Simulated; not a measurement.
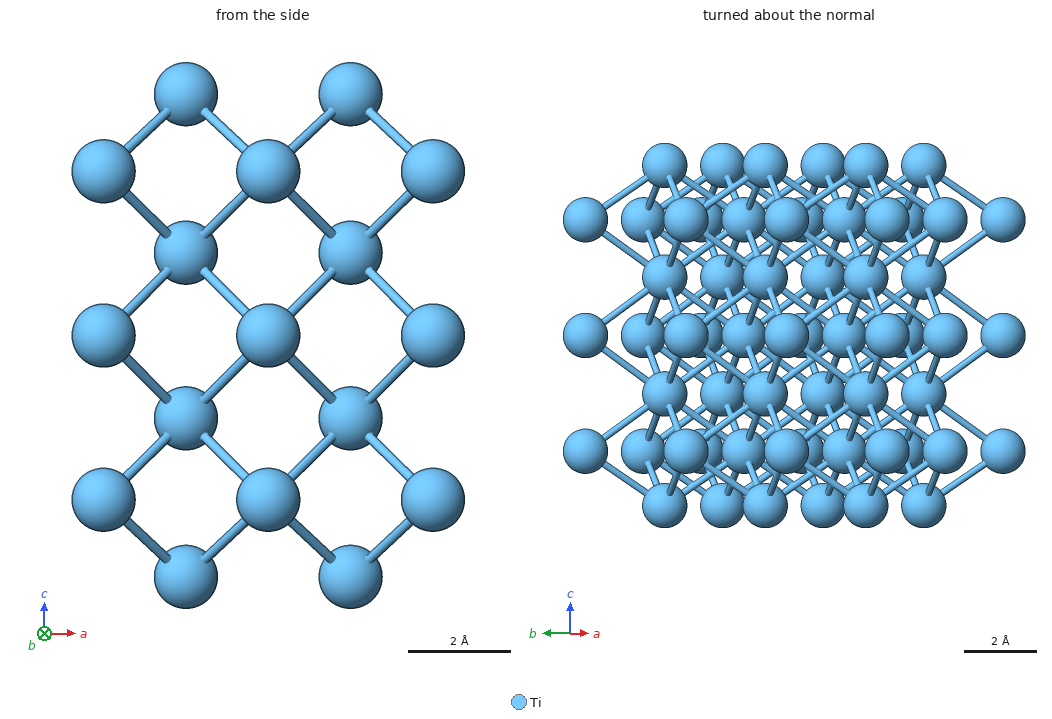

A ball-and-stick picture of a periodic slab, seen from the side and turned about the normal. The surface normal points up in side views; the vacuum is left out. 2×3 cells are drawn in the plane, with atoms at the edges repeated.

The cell holds 7 Ti. The slab was cut from bulk Ti (Im-3m).

Question: Read the thickness off the scale bar.

Answer: About 10 Å from the lowest to the highest atom.

Question: Go down through the slab and list the planes.

Answer: Seven planes: Ti / Ti / Ti / Ti / Ti / Ti / Ti.

Question: Along which plane was the crystal cut?

Answer: (1 0 0).

Computational set-up: DFT PBE, scalar-relativistic, plane waves, PAW, E_cut = 420 eV, Brillouin-zone sampling on an 11×11×1 mesh, Gaussian smearing of 0.1 eV, no spin polarisation.

Question: How much energy takes an electron from the Fermi level to the vacuum on each side?

Answer: 3.23 eV on both faces.

The cell started as a measured structure from the Crystallography Open Database, from which, or from its relaxed cell, a slab was cut. The atoms were relaxed in a fixed cell with DFT PBE, scalar-relativistic, plane waves, PAW.

Timing: the PBE relaxation behind this (7 atoms in its input) needed 2.9 min of wall time on one thread of Intel Xeon at 2.7 GHz, with a peak memory of 0.57 GiB. Launch command: `dft run input.yaml --threads 1 --pin off --max-ram 2560MiB --backend cpu --events-out ev --progress --plain --runs-dir out`. The host was shared, so the time is rough. The program was a development build.
